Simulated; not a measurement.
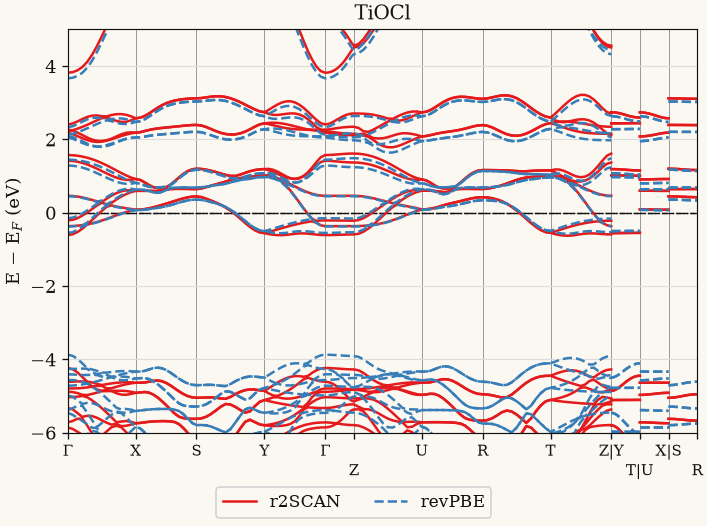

Band structures of TiOCl, space group Pmmn (No. 59), 6 atoms in the cell (a = 3.38 Å, b = 3.79 Å, c = 8.03 Å, α = 90.00°, β = 90.00°, γ = 90.00°), by two methods on the same cell. Each is counted from its own Fermi level.

What changes from one method to the other?

Answer. Both give a metal. Levels within 1 eV of the Fermi level in either run differ by 0.05 eV on average and by 0.12 eV at most (between Z and U). Filled levels 1 to 5 eV under it lie 0.35 eV higher on average in revPBE than in r2SCAN.

Settings. r2SCAN: built-in PAW, no spin polarisation, no spin-orbit coupling, 7×6×3 k mesh, 500 eV cutoff, Fermi-Dirac smearing of 0.05 eV. revPBE: built-in PAW, no spin polarisation, no spin-orbit coupling, 8×7×4 k mesh, 420 eV cutoff, Fermi-Dirac smearing of 0.05 eV.

In reduced coordinates of the cell that was run, X is (0.5, 0, 0), S is (0.5, 0.5, 0), Y is (0, 0.5, 0), Z is (0, 0, 0.5), U is (0.5, 0, 0.5), R is (0.5, 0.5, 0.5) and T is (0, 0.5, 0.5). Bands are joined in order of energy. The cell is at 0 GPa in r2SCAN and 5 GPa in revPBE. The cell's inner coordinates are idealised or old. Semilocal functionals often make such compounds metallic where correlation or magnetic order opens a gap, which also shifts bond lengths. The PAW data sets were made with another functional. r2SCAN: the k mesh is thin for a metal, so its Fermi level is uncertain.

Wall times with 6 atoms in the input: revPBE band structure, 28 s on 2 threads of Intel Xeon at 2.5 GHz (Skylake/Cascade Lake); r2SCAN band structure, 41 s on one thread of Intel Xeon at 2.3 GHz. Launch command of the longer: `dft run input.yaml --threads 1 --pin off --max-ram 3584MiB --backend cpu --events-out ev --progress --plain --runs-dir out`. This isn't a like-for-like benchmark. The hosts were shared with other jobs. The program was a development build.
